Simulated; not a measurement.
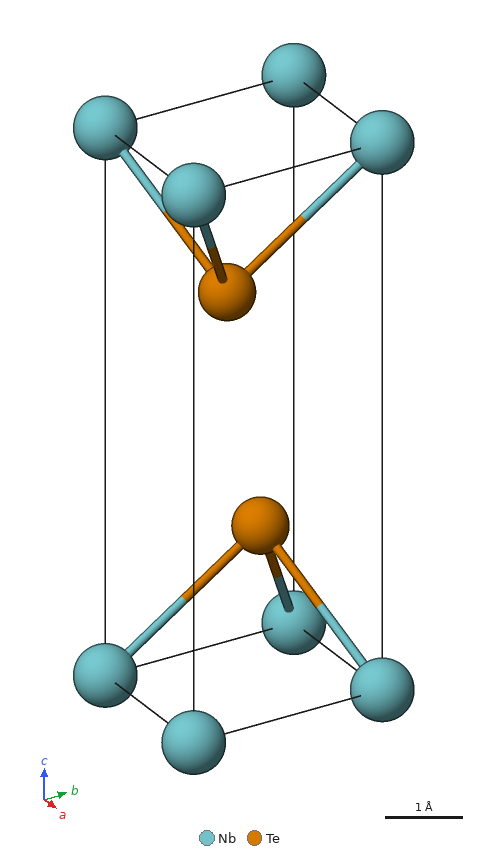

The image is a ball-and-stick drawing of a crystal, viewed slightly off an axis. The frame is the conventional unit cell; atoms at its boundary are shown with their periodic copies. Cell: a = 3.68 Å, b = 3.68 Å, c = 7.36 Å, α = 90.00°, β = 90.00°, γ = 120.00°.

The structure was taken from a structure listed in the Materials Project. Earlier steps of the study may have refined or changed the cell and positions. It was the input of a calculation with the program.

Q: State composition, symmetry and coordination.

A: Chemical formula NbTe₂. The lattice is primitive hexagonal and the space group P-3m1 (No. 164). The structure is of the kind named cadmium iodide (CdI₂, 1T) type. It has 3 atoms to the cell (1 Nb, 2 Te). Each Nb has six Te in a distorted octahedral arrangement at about 2.8 Å. Te bonds to three Nb in a trigonal pyramidal arrangement at about 2.8 Å. The contacts within bonding distance build NbTe2 layers parallel to (001).

The numbers come from an electronic-structure code, DFT r2SCAN, scalar-relativistic, plane waves, PAW, using a kinetic-energy cutoff of 500 eV, k-point mesh 12×12×8, Gaussian smearing of 0.1 eV, no spin polarisation.

Q: Classify it as metallic or gapped, with the value.

A: No gap: in this calculation bands cross the Fermi level.

Q: What are the atomic charges by Bader's partition?

A: Nb +1.23 e; Te -0.62 e.

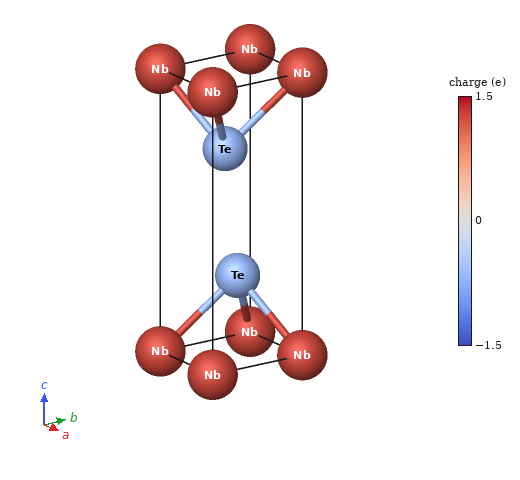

The atoms coloured by those charges. The run's cell of 3 atoms is drawn.

Q: Are forces and stress small enough to call this relaxed?

A: No. The largest force is 0.18 eV/Å, on Te. The pressure is -0.3 GPa. The stress isn't hydrostatic: its largest component is 1.4 GPa in size.

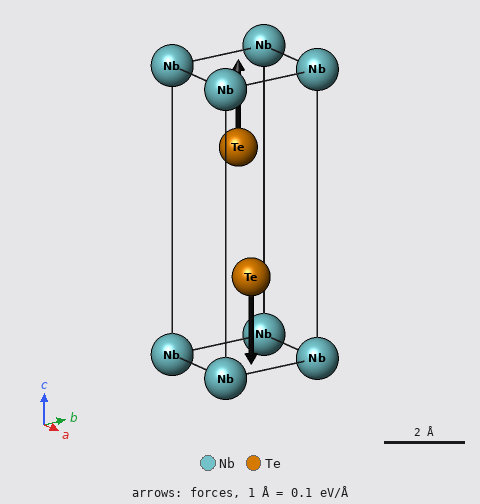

The forces as arrows. The run's cell of 3 atoms is drawn.

Time and hardware: the r2SCAN single point behind this (3 atoms in its input) took 43 s of wall time on one thread of AMD EPYC 9R45 (Zen 5), with a peak memory of 0.9 GiB. Launch command: `dft run input.yaml --threads 1 --pin off --max-ram 2560MiB --backend cpu --events-out ev --progress --plain --runs-dir out`. The host was shared with other jobs. The program was a development build.
